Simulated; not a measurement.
**Run report: Sb2Au, band-structure calculation (part 2 of 3)**

Sb2Au (slab, 12 atoms in the cell); DFT PBE, spin-orbit coupling, plane waves, PAW; cutoff 420 eV, 7×7×1 k-mesh, Gaussian smearing of 0.1 eV. The structure derives from an entry of the Crystallography Open Database. It belongs to a series of runs on one base structure; here: bands of the relaxed slab with spin-orbit coupling.

Geometry of the input (Å; fractional positions):
```
4.8658  0.0000  0.0000
0.0000  4.8658  0.0000
0.0000  0.0000  27.0422
Sb 0.5000  0.0000  0.2830
Sb 0.0000  0.5000  0.2830
Au 0.5000  0.5000  0.3462
Sb 0.0000  0.5000  0.4053
Sb 0.5000  0.0000  0.4053
Au 0.0000  0.0000  0.4679
Sb 0.5000  0.0000  0.5319
Sb 0.0000  0.5000  0.5319
Au 0.5000  0.5000  0.5952
Sb 0.0000  0.5000  0.6601
Sb 0.5000  0.0000  0.6601
Au 0.0000  0.0000  0.7026
```

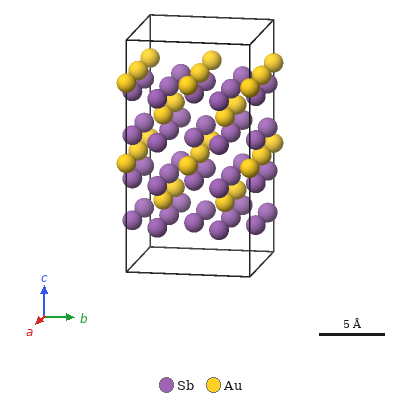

**Figure 1.** The input geometry (spheres-only view of the 2 × 2 repeat of the cell, with the vacuum cut short, seen slightly off an axis).

## What the program printed, continued
```
  k-point 0: bands = ["-102.3679", "-102.3679", "-102.2812", "-102.2812", "-102.1530", "-102.1530", "-101.9847", "-101.9847", "-66.1117", "-66.1117", "-66.0246", "-66.0246", "-65.8961", "-65.8961", "-65.7376", "-65.7376", "-49.5787", "-49.5787", "-49.5735", "-49.5735", "-49.4897", "-49.4897", "-49.4869", "-49.4869", "-49.3611", "-49.3611", "-49.3567", "-49.3567", "-49.2752", "-49.2752", "-49.1596", "-49.1596", "-26.3826", "-26.3826", "-26.3825", "-26.3825", "-26.3791", "-26.3791", "-26.3653", "-26.3653",
      "-26.3339", "-26.3339", "-26.3287", "-26.3287", "-26.3233", "-26.3233", "-26.3146", "-26.3146", "-26.1941", "-26.1941", "-26.1758", "-26.1758", "-26.1459", "-26.1459", "-26.1424", "-26.1424", "-26.0699", "-26.0699", "-26.0656", "-26.0656", "-26.0294", "-26.0294", "-26.0201", "-26.0201", "-25.1538", "-25.1538", "-25.1494", "-25.1494", "-25.1476", "-25.1476", "-25.1347", "-25.1347", "-25.1250", "-25.1250", "-25.1095", "-25.1095", "-25.1032", "-25.1032", "-25.0984", "-25.0984",
      "-25.0880", "-25.0880", "-25.0803", "-25.0803", "-25.0697", "-25.0697", "-25.0597", "-25.0597", "-24.9699", "-24.9699", "-24.9497", "-24.9497", "-24.9127", "-24.9127", "-24.9110", "-24.9110", "-24.9077", "-24.9077", "-24.8925", "-24.8925", "-24.8419", "-24.8419", "-24.8244", "-24.8244", "-24.8203", "-24.8203", "-24.7873", "-24.7873", "-24.7763", "-24.7763", "-24.7688", "-24.7688", "-8.1951", "-8.1951", "-7.7738", "-7.7738", "-7.0575", "-7.0575", "-6.2893", "-6.2893",
      "-5.2892", "-5.2892", "-4.9501", "-4.9501", "-4.2397", "-4.2397", "-3.2635", "-3.2635", "-2.6564", "-2.6564", "-2.5297", "-2.5297", "-2.3693", "-2.3693", "-2.2924", "-2.2924", "-2.2400", "-2.2400", "-2.0740", "-2.0740", "-1.8082", "-1.8082", "-1.7689", "-1.7689", "-1.6500", "-1.6500", "-1.4705", "-1.4705", "-1.3233", "-1.3233", "-1.1730", "-1.1730", "-0.8913", "-0.8913", "-0.8873", "-0.8873", "-0.6912", "-0.6912", "-0.6132", "-0.6132",
      "-0.5353", "-0.5353", "-0.3288", "-0.3288", "-0.3287", "-0.3287", "-0.0115", "-0.0115", "0.1891", "0.1891", "0.3064", "0.3064", "0.3567", "0.3567", "0.8540", "0.8540", "1.0257", "1.0257", "1.1997", "1.1997", "1.5361", "1.5361", "2.1091", "2.1091", "2.2412", "2.2412", "3.1789", "3.1789", "3.2018", "3.2018", "3.2632", "3.2632", "3.8177", "3.8177", "4.3973", "4.3973", "4.5334", "4.5334", "4.6314", "4.6314",
      "4.9267", "4.9267", "5.0529", "5.0529", "5.1795", "5.1795", "5.2274", "5.2274", "5.8378", "5.8378", "5.9098", "5.9098", "5.9313", "5.9313", "6.0332", "6.0332", "6.4453", "6.4453", "6.6830", "6.6830", "6.7453", "6.7453", "6.9825", "6.9825", "7.0442", "7.0442", "7.3401", "7.3401", "7.3651", "7.3651", "7.4197", "7.4197", "7.6432", "7.6432", "8.1893", "8.1893", "8.4526", "8.4526", "8.5316", "8.5316",
      "8.7611", "8.7611", "9.2575", "9.2575", "9.5291", "9.5291", "10.1513", "10.1513", "10.2640", "10.2640", "10.3754", "10.3754", "10.4766", "10.4766", "10.5876", "10.5876"]
  k-point 1: bands = ["-102.3679", "-102.3679", "-102.2812", "-102.2812", "-102.1530", "-102.1530", "-101.9847", "-101.9847", "-66.1117", "-66.1117", "-66.0246", "-66.0246", "-65.8961", "-65.8961", "-65.7376", "-65.7376", "-49.5787", "-49.5787", "-49.5735", "-49.5735", "-49.4897", "-49.4897", "-49.4869", "-49.4869", "-49.3611", "-49.3611", "-49.3567", "-49.3567", "-49.2752", "-49.2752", "-49.1597", "-49.1595", "-26.3825", "-26.3825", "-26.3817", "-26.3815", "-26.3793", "-26.3791", "-26.3661", "-26.3660",
      "-26.3332", "-26.3330", "-26.3287", "-26.3286", "-26.3233", "-26.3232", "-26.3154", "-26.3152", "-26.1932", "-26.1929", "-26.1767", "-26.1764", "-26.1459", "-26.1458", "-26.1428", "-26.1427", "-26.0697", "-26.0694", "-26.0658", "-26.0655", "-26.0291", "-26.0290", "-26.0206", "-26.0205", "-25.1519", "-25.1518", "-25.1484", "-25.1483", "-25.1469", "-25.1467", "-25.1353", "-25.1353", "-25.1261", "-25.1260", "-25.1117", "-25.1117", "-25.1013", "-25.1012", "-25.0975", "-25.0973",
      "-25.0874", "-25.0871", "-25.0812", "-25.0810", "-25.0708", "-25.0706", "-25.0620", "-25.0620", "-24.9682", "-24.9679", "-24.9494", "-24.9492", "-24.9139", "-24.9133", "-24.9125", "-24.9124", "-24.9073", "-24.9071", "-24.8934", "-24.8933", "-24.8411", "-24.8409", "-24.8251", "-24.8249", "-24.8188", "-24.8184", "-24.7871", "-24.7869", "-24.7781", "-24.7780", "-24.7697", "-24.7696", "-8.0759", "-8.0752", "-7.6605", "-7.6574", "-6.9561", "-6.9537", "-6.2038", "-6.2009",
      "-5.4241", "-5.4234", "-5.0984", "-5.0858", "-4.4422", "-4.4286", "-3.6769", "-3.6318", "-2.5937", "-2.5486", "-2.4798", "-2.4286", "-2.3837", "-2.3645", "-2.3298", "-2.2393", "-2.2294", "-2.0337", "-2.0325", "-2.0029", "-1.8875", "-1.8428", "-1.7709", "-1.7259", "-1.6493", "-1.5838", "-1.4368", "-1.4156", "-1.3067", "-1.2163", "-1.2162", "-1.1277", "-1.0582", "-1.0289", "-0.8411", "-0.7941", "-0.7657", "-0.7043", "-0.6559", "-0.6445",
      "-0.6017", "-0.5717", "-0.4789", "-0.3922", "-0.3197", "-0.3035", "-0.0690", "-0.0315", "0.0421", "0.1392", "0.3611", "0.4138", "0.4267", "0.6417", "1.0273", "1.0402", "1.0801", "1.1743", "1.2667", "1.3204", "1.6099", "1.7703", "2.0428", "2.2211", "2.2970", "2.3682", "2.5621", "2.6063", "3.0552", "3.1047", "3.2636", "3.3104", "3.7372", "3.8019", "3.9322", "4.0362", "4.2866", "4.3386", "4.4677", "4.5260",
      "4.7940", "4.8162", "4.9267", "4.9558", "5.2054", "5.2775", "5.3346", "5.3591", "5.4207", "5.5685", "5.6630", "5.7273", "5.7512", "5.7744", "6.0230", "6.0613", "6.1124", "6.1524", "6.3663", "6.4864", "6.6993", "6.7071", "6.7943", "6.8135", "6.9264", "6.9837", "7.1020", "7.3848", "7.5080", "7.5330", "7.7871", "7.8029", "8.0810", "8.1985", "8.3039", "8.5286", "8.6144", "8.6946", "8.7810", "8.7925",
      "9.2559", "9.3392", "9.4961", "9.6280", "9.7409", "9.8195", "10.2438", "10.2879", "10.4563", "10.4629", "10.5909", "10.5948", "10.7885", "10.8533", "10.9462", "11.0617"]
  k-point 2: bands = ["-102.3679", "-102.3679", "-102.2812", "-102.2812", "-102.1530", "-102.1530", "-101.9847", "-101.9847", "-66.1117", "-66.1117", "-66.0246", "-66.0246", "-65.8961", "-65.8961", "-65.7376", "-65.7376", "-49.5787", "-49.5787", "-49.5735", "-49.5735", "-49.4897", "-49.4897", "-49.4869", "-49.4869", "-49.3611", "-49.3611", "-49.3568", "-49.3568", "-49.2753", "-49.2753", "-49.1597", "-49.1595", "-26.3820", "-26.3820", "-26.3804", "-26.3801", "-26.3786", "-26.3782", "-26.3682", "-26.3681",
      "-26.3313", "-26.3310", "-26.3286", "-26.3283", "-26.3232", "-26.3229", "-26.3173", "-26.3170", "-26.1904", "-26.1899", "-26.1789", "-26.1785", "-26.1458", "-26.1456", "-26.1435", "-26.1433", "-26.0689", "-26.0683", "-26.0662", "-26.0657", "-26.0279", "-26.0277", "-26.0220", "-26.0218", "-25.1466", "-25.1463", "-25.1458", "-25.1456", "-25.1444", "-25.1441", "-25.1372", "-25.1371", "-25.1291", "-25.1291", "-25.1180", "-25.1180", "-25.0958", "-25.0957", "-25.0946", "-25.0943",
      "-25.0852", "-25.0848", "-25.0836", "-25.0831", "-25.0736", "-25.0732", "-25.0683", "-25.0683", "-24.9630", "-24.9628", "-24.9492", "-24.9485", "-24.9167", "-24.9161", "-24.9161", "-24.9153", "-24.9055", "-24.9053", "-24.8958", "-24.8957", "-24.8386", "-24.8382", "-24.8274", "-24.8271", "-24.8135", "-24.8129", "-24.7888", "-24.7882", "-24.7806", "-24.7804", "-24.7720", "-24.7719", "-7.7277", "-7.7265", "-7.3299", "-7.3238", "-6.6696", "-6.6648", "-5.9878", "-5.9785",
      "-5.8128", "-5.7988", "-5.5083", "-5.4952", "-4.9304", "-4.9166", "-4.3202", "-4.2875", "-2.4450", "-2.4318", "-2.3913", "-2.3563", "-2.3170", "-2.2990", "-2.2847", "-2.1845", "-2.1808", "-2.0661", "-1.9870", "-1.9273", "-1.9003", "-1.8973", "-1.7368", "-1.7256", "-1.6144", "-1.4744", "-1.3487", "-1.3400", "-1.2614", "-1.2575", "-1.2392", "-1.1573", "-1.1376", "-1.0362", "-0.9545", "-0.8276", "-0.7200", "-0.7053", "-0.6317", "-0.6010",
      "-0.5216", "-0.5001", "-0.4330", "-0.4313", "-0.3623", "-0.3021", "-0.1193", "-0.0351", "0.0911", "0.1016", "0.4511", "0.5203", "0.8175", "0.8570", "0.9267", "0.9273", "1.3239", "1.3479", "1.4491", "1.5142", "1.7107", "1.7242", "2.1434", "2.1650", "2.2623", "2.2861", "2.4848", "2.5737", "2.7212", "2.8030", "3.0174", "3.1237", "3.3917", "3.4014", "3.6038", "3.6258", "3.7438", "3.7489", "3.9679", "3.9726",
      "4.1374", "4.1596", "4.5472", "4.5622", "4.7127", "4.7749", "4.8272", "4.8839", "5.1215", "5.1329", "5.2112", "5.2655", "5.6786", "5.6887", "6.0284", "6.1021", "6.1224", "6.2209", "6.5658", "6.5805", "6.6027", "6.6161", "6.9190", "6.9292", "7.6096", "7.6680", "7.7480", "7.9044", "8.1271", "8.1521", "8.5330", "8.6036", "8.6944", "8.7485", "8.9565", "9.0160", "9.0876", "9.1306", "9.3118", "9.3360",
      "9.4257", "9.5062", "9.8728", "9.9508", "10.1938", "10.2164", "10.2987", "10.3011", "10.4209", "10.5163", "10.7101", "10.7550", "10.8768", "10.8802", "10.9710", "10.9818"]
  k-point 9: bands = ["-102.3679", "-102.3679", "-102.2812", "-102.2812", "-102.1530", "-102.1530", "-101.9847", "-101.9847", "-66.1117", "-66.1117", "-66.0246", "-66.0246", "-65.8961", "-65.8961", "-65.7377", "-65.7376", "-49.5788", "-49.5788", "-49.5735", "-49.5735", "-49.4897", "-49.4897", "-49.4870", "-49.4870", "-49.3611", "-49.3611", "-49.3568", "-49.3568", "-49.2755", "-49.2755", "-49.1596", "-49.1595", "-26.3848", "-26.3846", "-26.3838", "-26.3835", "-26.3711", "-26.3710", "-26.3697", "-26.3696",
      "-26.3344", "-26.3342", "-26.3276", "-26.3274", "-26.3226", "-26.3224", "-26.3156", "-26.3155", "-26.1856", "-26.1853", "-26.1844", "-26.1844", "-26.1456", "-26.1455", "-26.1440", "-26.1439", "-26.0728", "-26.0726", "-26.0617", "-26.0615", "-26.0303", "-26.0303", "-26.0195", "-26.0195", "-25.1506", "-25.1506", "-25.1492", "-25.1491", "-25.1389", "-25.1389", "-25.1383", "-25.1383", "-25.1228", "-25.1228", "-25.1209", "-25.1209", "-25.0989", "-25.0989", "-25.0942", "-25.0941",
      "-25.0845", "-25.0843", "-25.0837", "-25.0835", "-25.0719", "-25.0719", "-25.0666", "-25.0665", "-24.9570", "-24.9568", "-24.9551", "-24.9551", "-24.9200", "-24.9200", "-24.9195", "-24.9194", "-24.8981", "-24.8980", "-24.8968", "-24.8966", "-24.8407", "-24.8406", "-24.8290", "-24.8288", "-24.8023", "-24.8020", "-24.7982", "-24.7981", "-24.7816", "-24.7816", "-24.7678", "-24.7677", "-6.4558", "-6.4551", "-6.2417", "-6.2415", "-6.1408", "-6.1352", "-5.9448", "-5.9402",
      "-5.6822", "-5.6801", "-5.5228", "-5.5187", "-5.1913", "-5.1831", "-5.0448", "-5.0382", "-2.9227", "-2.9168", "-2.7561", "-2.7526", "-2.6356", "-2.6192", "-2.5152", "-2.4907", "-2.1452", "-2.1032", "-2.0920", "-2.0716", "-1.9095", "-1.9004", "-1.8898", "-1.7870", "-1.7792", "-1.7175", "-1.6876", "-1.6542", "-1.5887", "-1.5754", "-1.3549", "-1.3443", "-1.2553", "-1.2213", "-1.1724", "-1.1616", "-0.8315", "-0.8003", "-0.6477", "-0.6350",
      "-0.6163", "-0.5773", "-0.4979", "-0.4493", "-0.3805", "-0.3727", "-0.3532", "-0.2979", "-0.1922", "-0.1392", "-0.1248", "-0.0504", "0.0033", "0.1204", "0.2135", "0.2398", "0.3184", "0.3349", "0.4542", "0.5288", "0.5608", "0.6559", "0.6570", "0.6600", "0.7767", "0.8696", "0.9513", "0.9936", "2.1743", "2.1776", "2.2721", "2.2884", "4.0048", "4.0258", "4.2116", "4.2320", "4.7278", "4.7430", "5.1005", "5.1025",
      "5.4384", "5.4582", "5.8532", "5.8664", "5.9480", "5.9730", "5.9939", "6.0347", "6.5919", "6.6001", "6.6951", "6.7101", "6.9153", "6.9870", "7.0921", "7.1158", "7.2916", "7.3105", "7.4007", "7.4025", "7.6623", "7.6706", "7.9199", "7.9446", "8.1012", "8.1061", "8.5773", "8.5984", "9.1708", "9.2677", "9.4845", "9.5137", "9.6162", "9.6364", "9.9648", "10.0288", "10.2168", "10.2726", "10.3501", "10.4180",
      "10.4327", "10.5252", "10.5949", "10.6126", "10.6743", "10.7125", "10.8468", "10.9031", "10.9079", "11.0216", "11.1108", "11.1820", "11.4178", "11.4378", "11.4555", "11.4738"]
--- Löwdin populations: 12 sites ---
  site symbol       q [e]
     0     Sb     15.0787
     1     Sb     15.0787
     2     Au     18.4695
     3     Sb     15.0968
     4     Sb     15.0968
     5     Au     18.5032
     6     Sb     15.1197
     7     Sb     15.1197
     8     Au     18.5103
     9     Sb     15.1799
    10     Sb     15.1799
    11     Au     18.5657
  spilling = 0.005108 (of n_electrons = 196.000000)
```

## File populations.tsv
```
# site	symbol	l	j	q
# orbitals = lowdin
# n_electrons = 196.000000
# spilling = 0.005108
0	Sb	0_5S	0.5	1.913465
0	Sb	1_5P	0.5	1.188751
0	Sb	1_5P	1.5	1.977455
0	Sb	2_4D	1.5	3.999608
0	Sb	2_4D	2.5	5.999401
1	Sb	0_5S	0.5	1.913465
1	Sb	1_5P	0.5	1.188751
1	Sb	1_5P	1.5	1.977455
1	Sb	2_4D	1.5	3.999608
1	Sb	2_4D	2.5	5.999401
2	Au	0_5S	0.5	1.988753
2	Au	0_6S	0.5	0.890438
2	Au	1_5P	0.5	1.999318
2	Au	1_5P	1.5	3.997798
2	Au	2_5D	1.5	3.885696
2	Au	2_5D	2.5	5.707481
3	Sb	0_5S	0.5	1.925968
3	Sb	1_5P	0.5	1.140290
3	Sb	1_5P	1.5	2.031887
3	Sb	2_4D	1.5	3.999480
3	Sb	2_4D	2.5	5.999138
4	Sb	0_5S	0.5	1.925968
4	Sb	1_5P	0.5	1.140290
4	Sb	1_5P	1.5	2.031887
4	Sb	2_4D	1.5	3.999480
4	Sb	2_4D	2.5	5.999138
5	Au	0_5S	0.5	1.989648
5	Au	0_6S	0.5	0.906446
5	Au	1_5P	0.5	1.999339
5	Au	1_5P	1.5	3.997846
5	Au	2_5D	1.5	3.894046
5	Au	2_5D	2.5	5.715829
6	Sb	0_5S	0.5	1.928888
6	Sb	1_5P	0.5	1.149633
6	Sb	1_5P	1.5	2.042429
6	Sb	2_4D	1.5	3.999528
6	Sb	2_4D	2.5	5.999215
7	Sb	0_5S	0.5	1.928888
7	Sb	1_5P	0.5	1.149633
7	Sb	1_5P	1.5	2.042429
7	Sb	2_4D	1.5	3.999528
7	Sb	2_4D	2.5	5.999215
8	Au	0_5S	0.5	1.989949
8	Au	0_6S	0.5	0.908922
8	Au	1_5P	0.5	1.999348
8	Au	1_5P	1.5	3.997915
8	Au	2_5D	1.5	3.897293
8	Au	2_5D	2.5	5.716882
9	Sb	0_5S	0.5	1.885949
9	Sb	1_5P	0.5	1.169186
9	Sb	1_5P	1.5	2.126291
9	Sb	2_4D	1.5	3.999443
9	Sb	2_4D	2.5	5.999049
10	Sb	0_5S	0.5	1.885949
10	Sb	1_5P	0.5	1.169186
10	Sb	1_5P	1.5	2.126291
10	Sb	2_4D	1.5	3.999443
10	Sb	2_4D	2.5	5.999049
11	Au	0_5S	0.5	1.988724
11	Au	0_6S	0.5	0.925151
11	Au	1_5P	0.5	1.998484
11	Au	1_5P	1.5	3.995111
11	Au	2_5D	1.5	3.908577
11	Au	2_5D	2.5	5.749654
```

Cost: the PBE single point with spin-orbit coupling behind this (12 atoms in its input) took 24 min of wall time on 4 threads of Arm Neoverse V2, with a peak memory of 9.1 GiB. The command was `dft run input.yaml --threads 4 --pin off --max-ram 10240MiB --backend cpu --events-out ev --progress --plain --runs-dir out`. The host was shared with other jobs. The program was a development build.
